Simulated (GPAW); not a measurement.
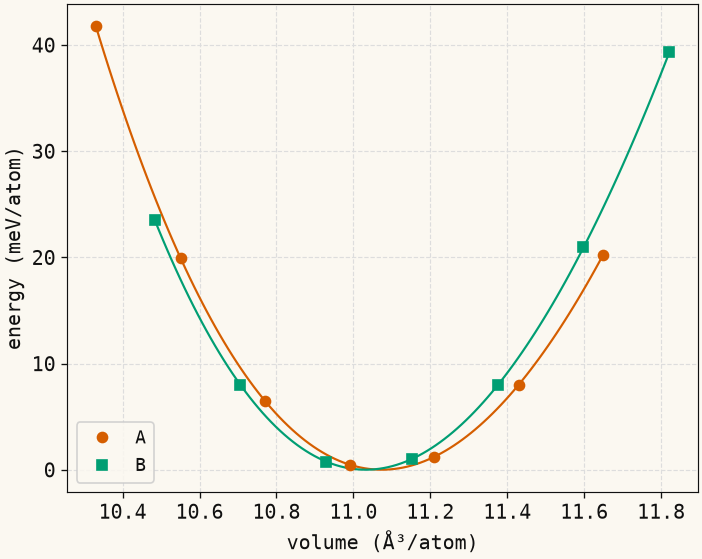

The figure compares two calculations of the energy against volume, each curve from its own zero. The first is for ZrO₂, space group Fm-3m (No. 225).

The cell holds 3 atoms.

Method: PAW DFT in plane waves, on a grid or in atomic orbitals, no spin polarisation; energies at scaled volumes of the given cell, shape and fractions fixed, counted from the fit's minimum, third-order Birch-Murnaghan fit (GPAW 26.7.0). Level: PBE.

- k mesh: 9×9×9
- occupations: Fermi–Dirac
- smearing width: 0.05 eV
- potentials: GPAW PAW data sets (gpaw data 1.2.1)
- wave cutoff: 800 eV
- program settings: basis pw

In the second, Zr is replaced by Hf on all its sites, which gives HfO₂ in the same structure.

Which of A and B is the second calculation, and what did the change do?

Answer. B. The equilibrium volume hardly changes (11.07 and 11.03 Å³/atom) and the bulk modulus rises from 237 to 252 GPa (+6.3 %).

V0 and the bulk modulus come from third-order Birch–Murnaghan fits.

Of two timed runs behind this (PBE equation of state; inputs of 3 atoms), the shorter took 2.7 min of wall time and the longer 2.8 min, on one thread of Arm Neoverse V2. The hosts were shared, so the times are rough.
